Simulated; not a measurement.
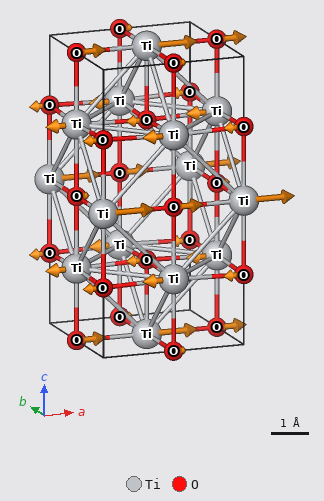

Normal modes of a crystal of Ti3O4, at the zone centre. The optical levels lie at 119 (×2), 156, 200 (×2), 280, 345 (×2), 474, 486, 502 (×2), 519 (×2), 527 (×2), 530, 534 cm⁻¹. One mode is drawn. The orange arrows give the relative displacements of the atoms. The picture is a ball-and-stick view of the conventional cell (2 times the calculation's cell), seen slightly off an axis. Lengths and directions refer to the drawn axes.

Level of theory: DFT PBEsol, scalar-relativistic, plane waves, PAW. Settings: plane-wave cutoff 420 eV; k-point mesh 12 × 12 × 12; occupations fermi dirac; smearing width 0.15 eV; no spin polarisation.

The frequencies depend somewhat on the k-mesh and the smearing.

Q: To which level does it belong?

A: The level at 200 cm⁻¹. This is the E_u mode (doubly degenerate; one member of the set is drawn), optical level 3 of 12, counted from below, infrared-active by symmetry. All motion is along a; the kinetic energy is shared as Ti 89 %, O 11 %. In this calculation the crystal has no gap, so free carriers would screen its infrared response.

Time and hardware: the PBEsol phonon run behind this took 19 min of wall time on 2 threads of AMD EPYC (Zen 3), with a peak memory of 2.6 GiB. The command was `dft run input.yaml --threads 2 --pin off --max-ram 6144MiB --backend cpu --events-out ev --progress --plain --runs-dir out`. The host was shared with other jobs. The program was a development build.
